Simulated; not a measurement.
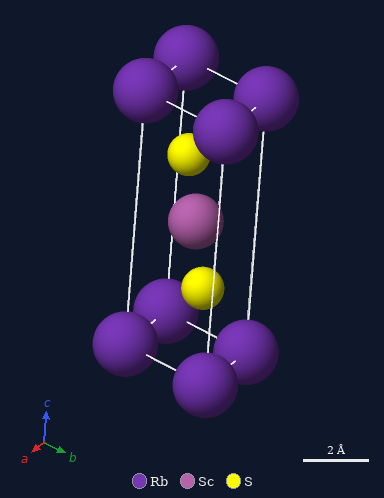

The image is a spheres-only drawing of a crystal, viewed slightly off an axis. The edges of the simulation cell are marked.

```yaml
crystal:
  lattice:
    - [1.90781, 3.30442, 0.00000]
    - [-1.90781, 3.30442, 0.00000]
    - [0.00000, -2.20295, 7.52384]
  atoms:
    - { symbol: Rb, position: [0.00000, 0.00000, 0.00000] }
    - { symbol: Sc, position: [0.50000, 0.50000, 0.50000] }
    - { symbol: S, position: [0.22811, 0.22811, 0.68433] }
    - { symbol: S, position: [0.77189, 0.77189, 0.31567] }
```

Calculation details: unnamed code, DFT, PAW plane waves, r2SCAN; a plane-wave cutoff of 500 eV, k-point mesh 8×8×4, Fermi-Dirac smearing of 0.1 eV, no spin polarisation.

### Give the Bader charge of each element.

Rb +0.79 e; Sc +1.89 e; S -1.34 e.

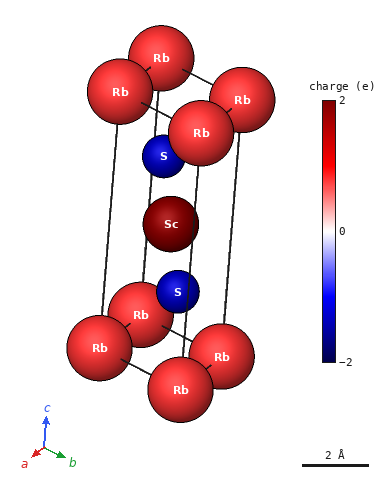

The atoms coloured by those charges.

About the cell: it is a measured structure from the Crystallography Open Database, scaled to 98.9 % of the listed volume, and it is unrelaxed. An electronic-structure calculation with the program was run on it.

The run behind this (4 atoms in its input) needed 56 s of wall time on one thread (processor not recorded). The program was a development build.
